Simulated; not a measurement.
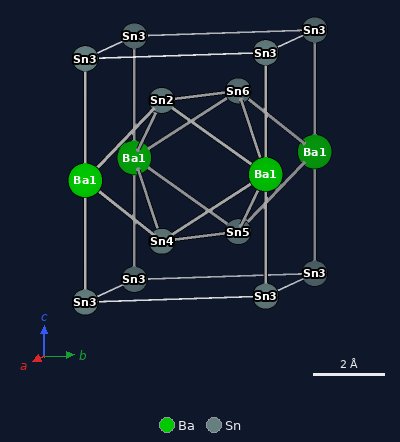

The input geometry (ball-and-stick view of the cell of the calculation, seen slightly off an axis; atoms are numbered from 1 in the order of the input).

**Geometry relaxation of BaSn5**

BaSn5 (P6/mmm, 6 atoms in the cell), computed with DFT LDA, scalar-relativistic, plane waves, PAW, no spin polarisation.

The structure derives from a Materials Project entry. Figures and captions count atoms from 1; the log counts them from 0 in places.

## What the program printed
```
Engine: dft, x86_64-unknown-linux-gnu
Pseudopotentials: kind: paw
Pseudopotential: Ba, paw, valence charge 10, recommended cutoff 420 eV (normal), Ba.paw
Pseudopotential: Sn, paw, valence charge 14, recommended cutoff 420 eV (normal), Sn.paw
Functional definition: SPW92
  exchange = slater_x
  correlation = pw_c
Crystal: 6 atoms, lattice volume = 168.601 Å³
Basis set: ecut = 420 eV, 3245 PW (Γ)
Bands: 48, of which v1, the nominal top of the filled ones, is band 40 counted from 1 (39 counted from 0)
Symmetry: 24 space group operations
Space group: P6/mmm (ITA 191), of the structure as read, at distance tolerance 5.5e-5 Å
k-points: 48 of 486
Non-local potential: Ba, projectors of the file, l = 0: 3, l = 1: 2, l = 2: 2, l = 3: 2
Non-local potential: Sn, projectors of the file, l = 0: 2, l = 1: 2, l = 2: 2, l = 3: 2
PAW form: soft (Blöchl's): semilocal exchange-correlation on the pseudo side does not see the compensation charge
PAW frozen core: Ba, regenerated for the run's functional, and the local potential with it (the file was generated under x = pbe(κ = 0.804, μ = 0.2195149727645171), c = pbe(β = 0.06672455060314922))
PAW frozen core: Sn, regenerated for the run's functional, and the local potential with it (the file was generated under x = pbe(κ = 0.804, μ = 0.2195149727645171), c = pbe(β = 0.06672455060314922))
PAW one-centre angular grid: Ba, 194 points (default); XC on 64 Gauss nodes
PAW one-centre angular grid: Sn, 590 points (default); XC on 64 Gauss nodes
Initial density: superposition of atomic densities (neutral atoms: chi_scale 0, normalization atom), corrected by the library's trained network
Initial wavefunctions: pseudopotential atomic-orbital guess
Functional: x = slater, c = lda
SCF iter   1: F=—  HF=-35179.497695 eV  |F-HF|=—  |Δ(HF+E_count)|=         —  Δρ=6.90e-3  dr2=3.98e-2  ethr=1.77e-3  ⟨swp⟩=9.6  Hψ=11634  notcnv=0  defer=1
preconditioner: auto → Kerker (q_TF=auto, 2.410 Å⁻¹)  [metal: Δε(μ)=0.076 eV  Ē_g=18.135 eV  σ=0.100 eV  W_gap=0.36  n_scr=40 (ndim 8)  ℏωp=25.3 eV  f_vac=0.000  D(μ)=1.65/eV (n_scr^D=2)]
SCF iter   2: F=—  HF=-35179.485488 eV  |F-HF|=—  |Δ(HF+E_count)|=   1.22e-2  Δρ=3.27e-3  dr2=9.94e-3  ethr=4.98e-5  ⟨swp⟩=2.2  Hψ=4605  notcnv=0  defer=1
SCF iter   3: F=—  HF=-35179.482604 eV  |F-HF|=—  |Δ(HF+E_count)|=   2.88e-3  Δρ=6.81e-4  dr2=8.14e-4  ethr=1.24e-5  ⟨swp⟩=2.4  Hψ=4148  notcnv=0  defer=1
SCF iter   4: F=—  HF=-35179.482399 eV  |F-HF|=—  |Δ(HF+E_count)|=   2.05e-4  Δρ=1.16e-4  dr2=3.55e-5  ethr=1.02e-6  ⟨swp⟩=2.0  Hψ=2745  notcnv=0  defer=1
SCF iter   5: F=—  HF=-35179.482385 eV  |F-HF|=—  |Δ(HF+E_count)|=   1.43e-5  Δρ=2.67e-5  dr2=2.86e-6  ethr=4.44e-8  ⟨swp⟩=3.0  Hψ=4147  notcnv=0  defer=1
SCF iter   6: F=—  HF=-35179.482384 eV  |F-HF|=—  |Δ(HF+E_count)|=   5.52e-7  Δρ=1.02e-5  dr2=5.93e-7  ethr=3.57e-9  ⟨swp⟩=2.0  Hψ=3924  notcnv=0  defer=1
SCF iter   7: F=-35179.482384 eV  HF=-35179.482384 eV  |F-HF|=4.87e-8  |Δ(HF+E_count)|=   1.47e-7  Δρ=2.92e-6  dr2=6.40e-8  ethr=1.25e-10  ⟨swp⟩=12.8  Hψ=19106  notcnv=0
SCF 1 converged in 7 iterations: F = -35179.482384 eV  dr2 = 6.40e-8
  greatest PAW one-centre occupation: 0.992 electrons in one spin orbital (limit 2), on the Sn atom at site 2 (counted from 0), in its partial waves of l = 2
relax step   1: F+E_penalty+E_count = -35179.48238379 eV  Δ(F+E_penalty+E_count) = +0.000e0 eV  max|allowed force component| = 6.807e-4 eV/Å  Δτ_max = 0.0000 Å  P = -0.003 GPa  Ω = 168.601 Å³  (7 SCF iters, dr2 threshold 1.00e-7 eV, accepted)
Initial density: handed on by an earlier stage of this run
Initial wavefunctions: pseudopotential atomic-orbital guess (no wavefunctions were taken with the density)
iter 1 solved again at ethr=2.97e-7 eV; its pass at ethr=3.10e-3 eV (dr2=2.38e-4 eV) is discarded
SCF iter   1: F=—  HF=-35179.482383 eV  |F-HF|=—  |Δ(HF+E_count)|=         —  Δρ=2.98e-6  dr2=6.82e-8  ethr=2.97e-7  ⟨swp⟩=3.3  Hψ=17321  notcnv=0
eigensolver tolerance schedule: the retry pair's looser diagonalisation over-reported the residual by 3483.14 of it (diagonalisation noise at 0.50 of the residual, at the tolerance the schedule requests for it); recorded, not acted on — ethr = c·dr2/N_el stays at c = 1.0e-1
preconditioner: auto → Kerker (q_TF=auto, 2.410 Å⁻¹)  [metal: Δε(μ)=0.084 eV  Ē_g=18.177 eV  σ=0.100 eV  W_gap=0.41  n_scr=40 (ndim 8)  ℏωp=25.3 eV  f_vac=0.000  D(μ)=1.61/eV (n_scr^D=2)]
SCF iter   2: F=—  HF=-35179.482384 eV  |F-HF|=—  |Δ(HF+E_count)|=   5.17e-7  Δρ=2.05e-6  dr2=3.70e-8  ethr=8.53e-11  ⟨swp⟩=3.0  Hψ=5194  notcnv=0
SCF iter   3: F=—  HF=-35179.482384 eV  |F-HF|=—  |Δ(HF+E_count)|=   7.47e-9  Δρ=6.04e-7  dr2=3.49e-9  ethr=4.62e-11  ⟨swp⟩=2.0  Hψ=2600  notcnv=0
SCF iter   4: F=—  HF=-35179.482384 eV  |F-HF|=—  |Δ(HF+E_count)|=  6.98e-10  Δρ=2.11e-7  dr2=1.28e-10  ethr=4.37e-12  ⟨swp⟩=2.0  Hψ=2649  notcnv=0
SCF iter   5: F=-35179.482384 eV  HF=-35179.482384 eV  |F-HF|=0.00e0  |Δ(HF+E_count)|=  7.28e-12  Δρ=7.06e-8  dr2=1.25e-11  ethr=1.00e-12  ⟨swp⟩=8.7  Hψ=12743  notcnv=0
SCF 2 converged in 5 iterations: F = -35179.482384 eV  dr2 = 1.25e-11
relax step   2: F+E_penalty+E_count = -35179.48238382 eV  Δ(F+E_penalty+E_count) = -3.436e-8 eV  max|allowed force component| = 6.575e-4 eV/Å  Δτ_max = 0.0000 Å  P = -0.003 GPa  Ω = 168.601 Å³  stress off target by 6.63e-3 GPa  SCF on the basis re-selected at this cell (its energy is not comparable with the rows above)  (5 SCF iters)
```

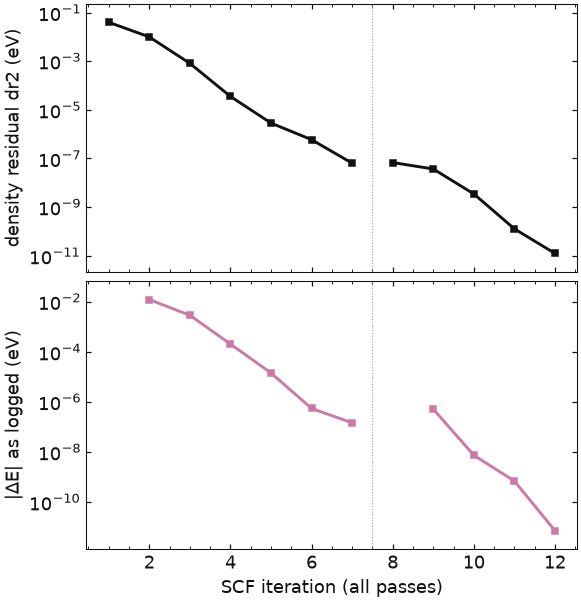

Convergence of the self-consistent field: density residual dr2 and size of the energy change against the SCF iteration. The dotted lines part the SCF passes of the relaxation: geometry steps, rejected trials and re-solves on a re-selected basis. The passes take 7 and 5 iterations.

```
basis re-selected at this cell: Δ(F+E_penalty+E_count) = -3.436e-8 eV, ΔP = +0.000 GPa vs the last step (what re-selecting the basis moved, of the pressure what is left beyond the Pulay correction that the steps carried, after the strain that the cell walked since its last selection, with what the two solves' SCF thresholds leave and, on support functions, any second-order correction that the steps lacked; it is no measure of the basis error at this ecutwfc). This SCF's stress stands 6.63e-3 GPa from its target on what of the cell is left free (relax.cell.stress_tol is 5.00e-2 GPa) and its largest allowed force component is 6.58e-4 eV/Å (relax.f_tol is 5.00e-3 eV/Å): within both
SCF converged after 5 iterations
Free energy (F): -35179.482384 eV
Harris-Foulkes:  -35179.482384 eV  (|F-HF|=0.00e0)
Internal energy: -35179.474329 eV  (E = F + TS)
E sigma→0 (E₀):  -35179.478357 eV
Entropy (-TS):   -0.008054 eV (-1.342 meV/atom)
Fermi energy:    10.865182 eV
--- Per-component energies (eV) ---
  E_band       = -428.198964
  E_kinetic    = 1113.076180
  E_local      = -5050.486366  (includes V_loc(G=0)·N_el)
  E_nonlocal   = -80.385663
  E_hartree    = 3016.965826
  E_xc         = -2066.352647
  E_vxc        = -634.318077  (∫ρ·V_xc dr)
  E_paw        = -25029.306198  (= ΣΔE_a)
  E_vpaw       = -1810.016514  (= ΣTr[D̂ρ^β])
  E_aug_tail   = -0.000004  (compensation charges beyond the density's cutoff)
  E_ewald      = -7085.392463
  E_core_change = 2.407007  (= ΣΔE_core)
  E_smearing   = -0.008054  (= −TS)
  E_closure    = -0.000000  (closes the sum)
  Σ components = -35179.482384   (vs F -35179.482384, Δ=0.00e0)
--- Forces (eV/Å), atoms counted from 1 ---
  atom   1  Ba     0.00000000     0.00000000     0.00000000
  atom   2  Sn     0.00000000     0.00000000    -0.00065751
  atom   3  Sn     0.00000000     0.00000000     0.00000000
  atom   4  Sn     0.00000000     0.00000000     0.00065751
  atom   5  Sn    -0.00000000     0.00000000     0.00065751
  atom   6  Sn    -0.00000000     0.00000000    -0.00065751
  max |Σ_I F_I| component: 8.33e-17 eV/Å
--- Stress (GPa, compression-positive) ---
       -0.006626       0.000000       0.000000
        0.000000      -0.006626       0.000000
        0.000000       0.000000       0.003469
  P = ⅓ Tr σ = -0.0033 GPa (-0.033 kbar)
--- Band table (eV; the first three rows and the last of 48) ---
  k-point 0: bands = ["-17.1153", "-10.6141", "-10.5569", "-10.5569", "-10.5012", "-10.5012", "-10.4864", "-10.4864", "-10.4778", "-10.4778", "-10.4736", "-10.4084", "-10.4084", "-10.4077", "-10.3963", "-10.3963", "-10.3960", "-10.3960", "-10.3955", "-10.3955", "-10.3698", "-10.3437", "-10.3437", "-10.2930", "-10.2930", "-10.2041", "-2.5341", "-2.3248", "-2.3248", "-0.1900", "2.9236", "4.9360", "5.5055", "7.6491", "8.0114", "8.0114", "8.1032", "9.0750", "9.0750", "9.9627", "9.9627", "10.8538", "11.2804", "11.2804", "11.4259", "13.1550", "13.1550", "13.5940"]
  k-point 1: bands = ["-17.1151", "-10.6114", "-10.5562", "-10.5562", "-10.5011", "-10.5011", "-10.4865", "-10.4865", "-10.4780", "-10.4780", "-10.4705", "-10.4086", "-10.4076", "-10.4076", "-10.3981", "-10.3981", "-10.3956", "-10.3956", "-10.3945", "-10.3945", "-10.3725", "-10.3445", "-10.3445", "-10.2933", "-10.2933", "-10.2073", "-2.5585", "-2.3242", "-2.3242", "-0.0861", "2.6867", "5.1237", "5.5479", "7.8739", "7.8986", "8.0837", "8.0837", "8.9820", "8.9820", "9.7556", "9.7556", "10.7568", "11.2774", "11.5492", "11.5492", "13.4729", "13.4729", "13.6922"]
  k-point 2: bands = ["-17.1148", "-10.6059", "-10.5548", "-10.5548", "-10.5010", "-10.5010", "-10.4867", "-10.4867", "-10.4783", "-10.4783", "-10.4642", "-10.4103", "-10.4058", "-10.4058", "-10.4002", "-10.4002", "-10.3949", "-10.3949", "-10.3938", "-10.3938", "-10.3782", "-10.3462", "-10.3462", "-10.2939", "-10.2939", "-10.2138", "-2.6043", "-2.3232", "-2.3232", "0.1513", "2.2510", "5.4483", "5.6467", "7.4896", "8.2801", "8.2801", "8.5264", "8.8280", "8.8280", "9.3373", "9.3373", "9.8639", "12.2008", "12.2008", "12.2101", "12.5127", "14.1776", "14.1776"]
  k-point 47: bands = ["-17.1107", "-10.5957", "-10.5808", "-10.5808", "-10.5785", "-10.5299", "-10.4895", "-10.4895", "-10.4756", "-10.4756", "-10.4425", "-10.4425", "-10.4327", "-10.4327", "-10.4095", "-10.3927", "-10.3917", "-10.3676", "-10.3676", "-10.3539", "-10.3539", "-10.3149", "-10.2913", "-10.2832", "-10.2461", "-10.2461", "-2.4735", "-2.4459", "-2.4459", "2.1445", "2.1445", "3.2325", "4.0640", "4.0640", "6.9674", "9.5933", "9.6436", "9.6436", "10.2697", "10.2697", "11.3330", "11.3330", "11.3793", "13.3091", "13.3091", "15.4665", "15.4665", "15.5279"]
--- Relaxed structure (1 steps of the walk, 1 accepted, 1 SCFs on fresh bases) ---
  F+E_penalty+E_count = -35179.48238382 eV   max|allowed force component| = 6.575e-4 eV/Å   (the final SCF, on the basis selected at the relaxed cell)
  cell:  # Å, volume = 168.6005 Å³
    - [5.2885422518810845, -2.886766264229341e-11, 0.0]
    - [-2.6442711259155427, 4.580011939130815, 0.0]
    - [0.0, 0.0, 6.9607539249]
  atoms:
    - { symbol: Ba, position: [0.0, 0.0, 0.5] }
    - { symbol: Sn, position: [0.6666666666666666, 0.33333333333333337, 0.7890850742] }
    - { symbol: Sn, position: [0.0, 0.0, 0.0] }
    - { symbol: Sn, position: [0.6666666666666666, 0.33333333333333337, 0.2109149258] }
    - { symbol: Sn, position: [0.3333333333333334, 0.6666666666666667, 0.2109149258] }
    - { symbol: Sn, position: [0.3333333333333334, 0.6666666666666667, 0.7890850742] }
```

## Trajectory as extended XYZ (Å, eV, eV/Å), 2 frames, from step=1 to step=2
```
6
Lattice="5.2885 0.0000 0.0000 -2.6443 4.5800 0.0000 0.0000 0.0000 6.9608" Properties=species:S:1:pos:R:3:forces:R:3 step=1 energy=-35179.48238 pressure_GPa=-0.00
Ba    0.0000    0.0000    3.4804    0.0000   0.0000   0.0000
Sn    2.6443    1.5267    5.4926    0.0000   0.0000  -0.0007
Sn    0.0000    0.0000    0.0000    0.0000   0.0000   0.0000
Sn    2.6443    1.5267    1.4681    0.0000   0.0000   0.0007
Sn    0.0000    3.0533    1.4681    0.0000   0.0000   0.0007
Sn    0.0000    3.0533    5.4926    0.0000   0.0000  -0.0007
6
Lattice="5.2885 0.0000 0.0000 -2.6443 4.5800 0.0000 0.0000 0.0000 6.9608" Properties=species:S:1:pos:R:3:forces:R:3 step=2 energy=-35179.48238 pressure_GPa=-0.00
Ba    0.0000    0.0000    3.4804    0.0000   0.0000   0.0000
Sn    2.6443    1.5267    5.4926    0.0000   0.0000  -0.0007
Sn    0.0000    0.0000    0.0000    0.0000   0.0000   0.0000
Sn    2.6443    1.5267    1.4681    0.0000   0.0000   0.0007
Sn    0.0000    3.0533    1.4681    0.0000   0.0000   0.0007
Sn    0.0000    3.0533    5.4926    0.0000   0.0000  -0.0007
```

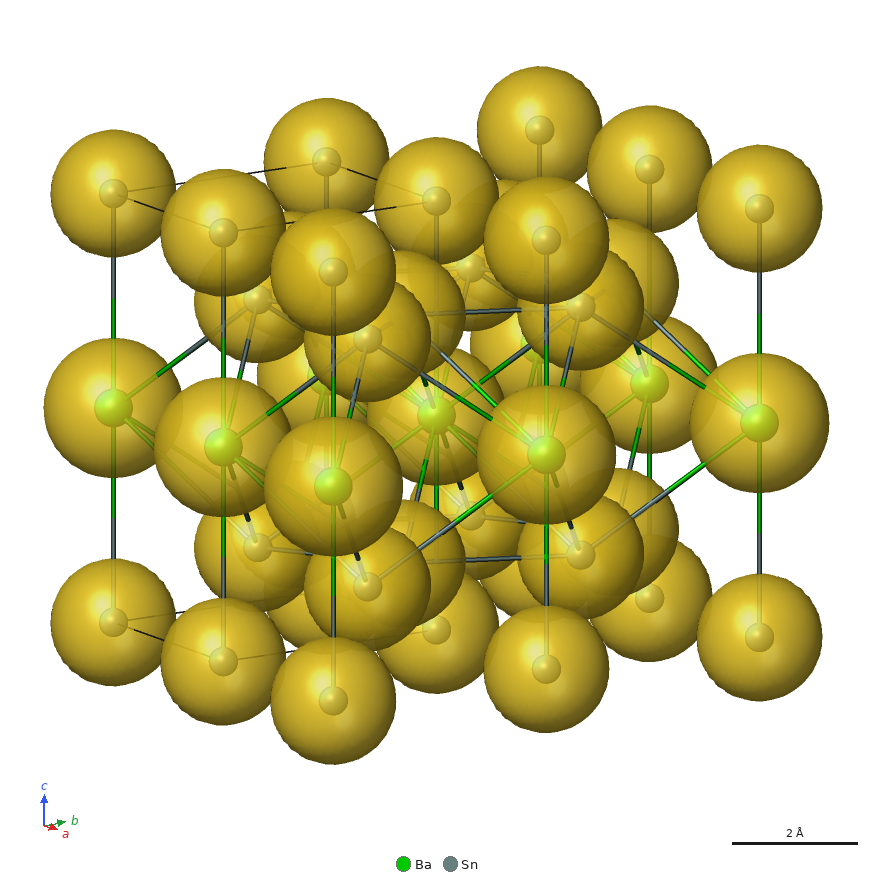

Isosurface of the valence charge density (pseudo) at 0.5 e/Å³ (yellow), seen slightly off an axis. Sticks mark near contacts. The outline is the cell set on symmetry axes. At this value the density breaks into separate islands; it holds about 70 % of the electrons treated as valence (semicore included). It is pinched off along the Sn–Sn (2.94 Å), Ba–Sn (3.48 Å), Sn–Sn (3.05 Å) and Ba–Sn (3.66 Å) contacts. On the grid the lowest density along these lines, outside the cores, is 0.29 e/Å³ (Sn–Sn, 2.94 Å), 0.12 e/Å³ (Ba–Sn, 3.48 Å), 0.23 e/Å³ (Sn–Sn, 3.05 Å) and 0.09 e/Å³ (Ba–Sn, 3.66 Å). In a PAW calculation such maps are meaningful between the atoms, not at the nuclei.

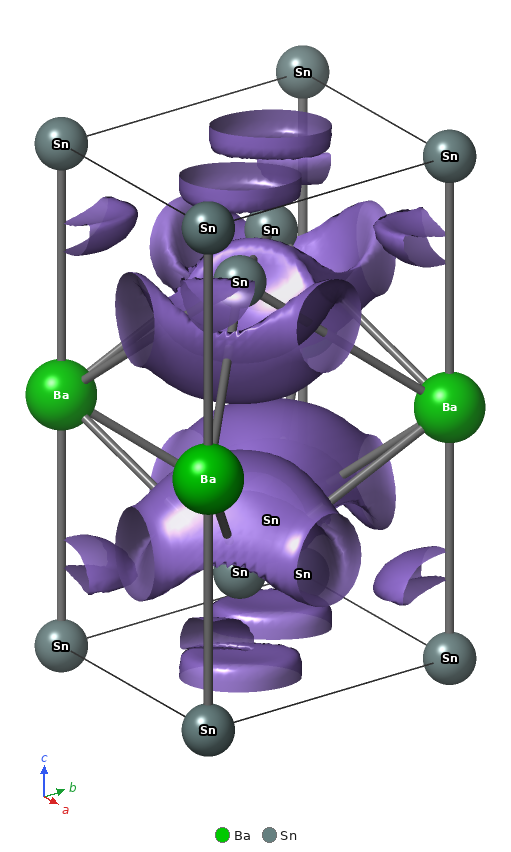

Isosurface of the ELF at 0.4 (purple), seen slightly off an axis. Only the valence region is drawn (cores and ρ < 0.01 e/Å³ removed). Sticks mark near contacts. The outline is the cell set on symmetry axes. Profiles from the grid: Sn–Sn (2.94 Å): the ELF is about 0.60 at the midpoint (no shared electron pair). Ba–Sn (3.48 Å): the ELF is about 0.15 at the midpoint, which marks ionic bonding with no shared pair.

This output came from the following input.

## Input
```yaml
crystal:
  lattice:
    - [5.2885422519, 0.0, 0.0]
    - [-2.6442711259, 4.5800119391, 0.0]
    - [0.0, 0.0, 6.9607539249]
  atoms:
    - { symbol: Ba, position: [0.0, 0.0, 0.5] }
    - { symbol: Sn, position: [0.6666666667, 0.3333333333, 0.7890850742] }
    - { symbol: Sn, position: [0.0, 0.0, 0.0] }
    - { symbol: Sn, position: [0.6666666667, 0.3333333333, 0.2109149258] }
    - { symbol: Sn, position: [0.3333333333, 0.6666666667, 0.2109149258] }
    - { symbol: Sn, position: [0.3333333333, 0.6666666667, 0.7890850742] }
basis:
  ecutwfc: 420
kpoints:
  mp_grid: { grid: [9, 9, 6] }
hamiltonian:
  xc: lda
scf:
  occupations: { method: gaussian, width: 0.1 }
output:
  forces: true
  stress: true
  eigenvalues: true
  write_density: true
  write_potential: true
  elf: true
  volumetric_format: npy
relax:
  adjacent_minimum: "off"
  f_tol: 0.005
  max_steps: 80
  cell: { stress_tol: 0.05 }
```

Run as:
```bash
dft run input.yaml --threads 2 --pin off --max-ram 5120MiB --backend cpu --events-out ev --progress --plain --runs-dir out
```

## Summary

```tsv
quantity	value
outcome	converged
space group (tolerance 0.01 Å)	P6/mmm (191)
electrons treated	80
free energy	−35179.4824 eV
Fermi energy	10.865 eV
gap on the k-point mesh	none (metallic)
pressure	0.00 GPa
final volume	168.60 Å³
largest force (length of the vector) at the end	0.001 eV/Å
final cell	a = 5.289 Å, b = 5.289 Å, c = 6.961 Å, α = 90.00°, β = 90.00°, γ = 120.00°
hardware	2 threads of Intel Xeon @ 2.50GHz (Skylake/Cascade Lake), 189 GiB of memory available, shared host
wall time	54 s (CPU time 1.7 min)
peak memory	0.64 GiB
```
